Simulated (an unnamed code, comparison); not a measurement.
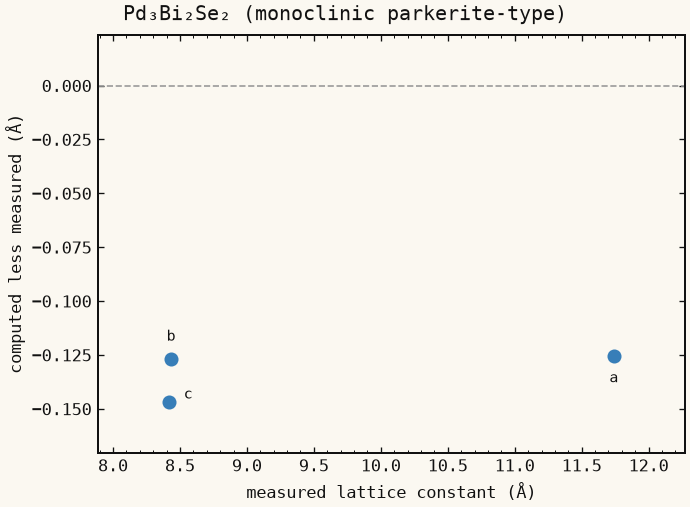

Method: density functional and related methods for the ideal system with static nuclei, beside a published experiment (unnamed code).

```csv
setting,value
measurement temperature,296 K
method,LDA
wave cutoff,420 eV
k mesh,6x6x6
```

Caption: Comparison of calculated and measured values of the lattice constant for Pd₃Bi₂Se₂ (monoclinic parkerite-type), space group C2/m (No. 12). The deviations are plotted against the measured values.

The measurement: single-crystal XRD; bulk crystal.

The mean deviation, computed less measured, is −0.13 Å and the mean absolute deviation 0.13 Å; every computed value is too low. The values, computed (measured): a 11.61 (11.74); b 8.31 (8.43); c 8.27 (8.42).

Notes kept with the whole set of runs made for this paper; some concern runs or levels that aren't shown here:
- Cells, moduli and phonons were computed without spin-orbit coupling.

Timing: 6 of the runs behind this (unnamed code; inputs of 14 atoms) took 11 s to 5.7 min of wall time each (median 3.9 min), on 8 threads of Arm Neoverse V1. Of these: LDA cell relaxation, 3.8 min. The hosts were shared, so the times are rough. The unnamed code was a development build.
